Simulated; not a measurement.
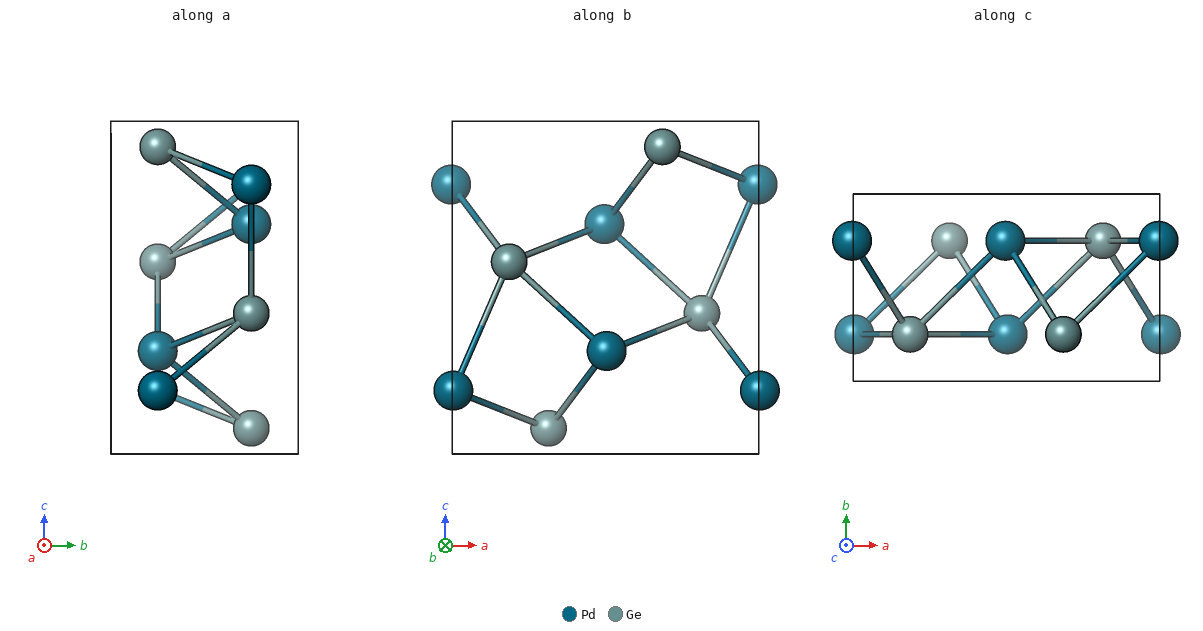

View along the a axis, along the b axis and along the c axis, drawn as a ball-and-stick model. The conventional unit cell is outlined; an atom on or near a face, edge or corner is repeated at each equivalent position.

The box has a = 5.85 Å, b = 3.57 Å, c = 6.35 Å, α = 90.00°, β = 90.00°, γ = 90.00°.

Q: Determine the stoichiometry.

A: GePd. The cell holds 4 Ge, 4 Pd, counting shared atoms by their share.

Q: What space-group symmetry does the structure have?

A: Pnma (No. 62), with Pd on 4c and Ge on 4c.

Q: How do the bonded atoms link up through the crystal?

A: The bonds build a three-dimensional framework.

Its origin is a structure as deposited in the Crystallography Open Database, with elements exchanged, so it need not be a known form of the compound. This is the structure after a relaxation with DFT PBE, scalar-relativistic, plane waves, PAW.

Time and hardware: the PBE cell relaxation behind this (16 atoms in its input) needed 4.8 min of wall time on 2 threads of Intel Xeon Platinum 8488C (Sapphire Rapids), with a peak memory of 2.7 GiB. The host was shared, so the time is rough. The program was a development build.
